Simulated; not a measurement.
# A series of single points on HfO$_{2}$

System: HfO$_{2}$ (3 atoms in the cell).
Method: DFT PBEsol, scalar-relativistic, plane waves, PAW, no spin polarisation.

The 5 runs differ only in the geometry, by a strain of the cell at fixed fractional positions. Against run 3, the strain is εxx = η and εyy = η. The structure derives from an entry of the Crystallography Open Database.

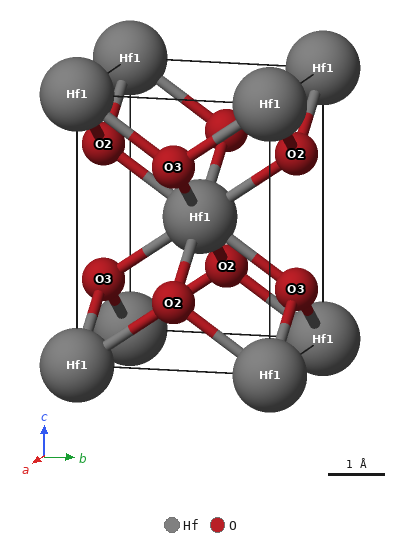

Figure 1. The structure of run 3 (ball-and-stick view of the cell 2 times as large as that of the calculation, set on its symmetry axes, seen slightly off an axis; atoms are numbered from 1 in the order of the input).

### Input of run 3
```yaml
crystal:
  lattice:
    - [0.0, 2.5575, 2.4935625]
    - [2.5575, 0.0, 2.4935625]
    - [2.5575, 2.5575, 0.0]
  atoms:
    - { symbol: Hf, position: [0.0, 0.0, 0.0] }
    - { symbol: O, position: [0.25, 0.25, 0.25] }
    - { symbol: O, position: [0.75, 0.75, 0.75] }
basis:
  ecutwfc: 420
kpoints:
  mp_grid: { grid: [8, 8, 8] }
hamiltonian:
  xc: pbesol
scf:
  occupations: { method: gaussian, width: 0.05 }
output:
  forces: true
  stress: true
  eigenvalues: true
```

Lattice vectors (Å) and fractional positions of run 3:
```
   0.000000    2.557500    2.493562
   2.557500    0.000000    2.493562
   2.557500    2.557500    0.000000
Hf  0.000000  0.000000  0.000000
O   0.250000  0.250000  0.250000
O   0.750000  0.750000  0.750000
```

Run 2 differs from it as follows:
```diff
-    - [0.0, 2.5575, 2.4935625]
-    - [2.5575, 0.0, 2.4935625]
-    - [2.5575, 2.5575, 0.0]
+    - [0.0, 2.4935625, 2.4935625]
+    - [2.4935625, 0.0, 2.4935625]
+    - [2.4935625, 2.4935625, 0.0]
```

### Results, with one run withheld

```csv
run,strain parameter η (%),"free energy per atom, from the lowest run given (meV)",pressure (GPa),gap on the mesh (eV)
1,−5.0000,67.44,27.22,3.64
2,−2.5000,?,?,?
3,0.0000,0.00,−4.25,3.44
4,2.5000,53.15,−15.11,3.05
5,5.0000,151.98,−23.51,2.66
```

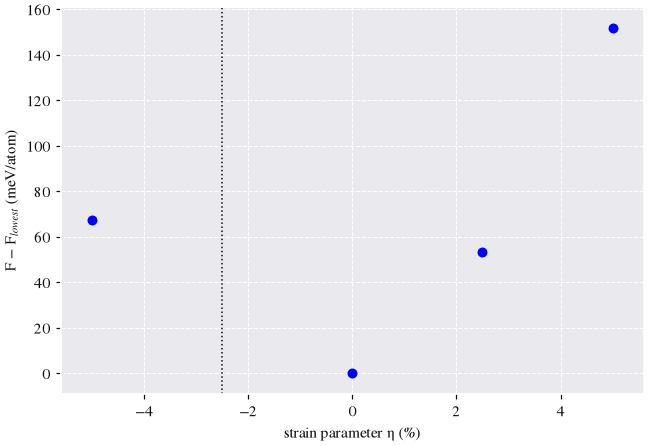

Figure 2. Free energy per atom of the runs given; the dotted line marks run 2.

Estimate the energy of run 2 from the others.

A quadratic polynomial in the coordinate, fitted to the 4 runs given, misses them by at most 2.67 meV per atom. With x = η − 0.6250, it reads F = 9.0571 + 13.99 x + 4.3217 x² (meV per atom). At run 2 it gives 7.54 meV per atom, and the run itself gives 1.33. The fit has its minimum at η = −0.9936 %. The gap on the mesh lies between 2.66 eV (run 5) and 3.76 eV (run 2); run 2 has 3.76 eV. These are gaps of this functional on this mesh, which can miss the band edges; they aren't the measured gap.

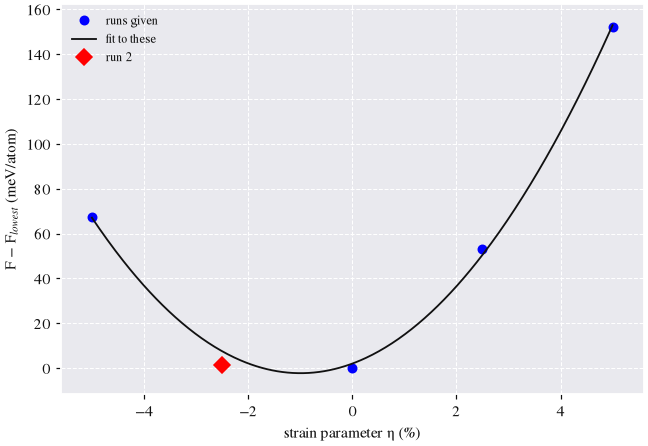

Figure 3. The fit and the withheld run.

### Output, shortened to warnings, some set-up lines, iterations and results (run 2)
```
Basis set: ecut = 420 eV, 609 PW (Γ), exchange–correlation on 48×48×48 points (8 copies of the dense FFT grid, shifted against one another)
Symmetry: 48 space group operations
k-points: 29 of 512
Initial density: superposition of atomic densities (neutral atoms: chi_scale 0, normalization atom), corrected by the library's trained network
[...]
SCF iter   1: F=—  HF=-16725.060659 eV  |F-HF|=—  |Δ(HF+E_count)|=         —  Δρ=1.72e-2  dr2=7.03e-2  ethr=1.77e-3  ⟨swp⟩=4.9  Hψ=2473  notcnv=0
SCF iter   2: F=—  HF=-16725.048783 eV  |F-HF|=—  |Δ(HF+E_count)|=   1.19e-2  Δρ=9.74e-3  dr2=2.37e-2  ethr=1.85e-4  ⟨swp⟩=2.0  Hψ=1447  notcnv=0
SCF iter   3: F=—  HF=-16725.042203 eV  |F-HF|=—  |Δ(HF+E_count)|=   6.58e-3  Δρ=1.40e-3  dr2=2.34e-4  ethr=6.23e-5  ⟨swp⟩=2.0  Hψ=1190  notcnv=0
SCF iter   4: F=—  HF=-16725.042288 eV  |F-HF|=—  |Δ(HF+E_count)|=   8.51e-5  Δρ=5.61e-4  dr2=3.01e-5  ethr=6.16e-7  ⟨swp⟩=2.6  Hψ=1229  notcnv=0
SCF iter   5: F=—  HF=-16725.042279 eV  |F-HF|=—  |Δ(HF+E_count)|=   8.66e-6  Δρ=1.14e-4  dr2=1.27e-6  ethr=7.91e-8  ⟨swp⟩=2.6  Hψ=1233  notcnv=0
SCF iter   6: F=-16725.042281 eV  HF=-16725.042281 eV  |F-HF|=4.35e-9  |Δ(HF+E_count)|=   1.50e-6  Δρ=6.98e-6  dr2=6.25e-9  ethr=2.63e-10  ⟨swp⟩=5.8  Hψ=3205  notcnv=0
SCF 1 converged in 6 iterations: F = -16725.042281 eV  dr2 = 6.25e-9
SCF converged after 6 iterations
Free energy (F): -16725.042281 eV
Harris-Foulkes:  -16725.042281 eV  (|F-HF|=4.35e-9)
Internal energy: -16725.042281 eV  (E = F + TS)
E sigma→0 (E₀):  -16725.042281 eV
Fermi energy:    18.824664 eV
--- Per-component energies (eV) ---
  E_band       = 90.502696
  E_kinetic    = 775.248662
  E_local      = -5596.121503  (includes V_loc(G=0)·N_el)
  E_nonlocal   = -1140.319792
  E_hartree    = 2578.128750
  E_xc         = -444.692634
  E_vxc        = -454.802169  (∫ρ·V_xc dr)
  E_paw        = -7111.835741  (= ΣΔE_a)
  E_vpaw       = 1350.239077  (= ΣTr[D̂ρ^β])
  E_aug_tail   = 0.004884  (compensation charges beyond the density's cutoff)
  E_ewald      = -5786.776573
  E_core_change = 1.321667  (= ΣΔE_core)
  E_smearing   = -0.000000  (= −TS)
  E_closure    = -0.000000  (closes the sum)
  Σ components = -16725.042281   (vs F -16725.042281, Δ=0.00e0)
--- Forces (eV/Å), atoms counted from 1 ---
  atom   1  Hf    -0.00000000     0.00000000     0.00000000
  atom   2  O      0.00000000     0.00000000     0.00000000
  atom   3  O      0.00000000    -0.00000000    -0.00000000
  max |Σ_I F_I| component: 3.47e-18 eV/Å
--- Stress (GPa, compression-positive) ---
        9.621370       0.000000       0.000000
       -0.000000       9.621370      -0.000000
       -0.000000      -0.000000       9.621370
  P = ⅓ Tr σ = 9.6214 GPa (96.214 kbar)
```

Notes: Spin–orbit coupling is left out, which matters for Hf.

Run times: 5 timed runs behind this (PBEsol single point; inputs of 3 atoms) needed 1.4 to 3.5 s of wall time each (median 2.4 s), on one thread (processor not recorded). The program was a development build.
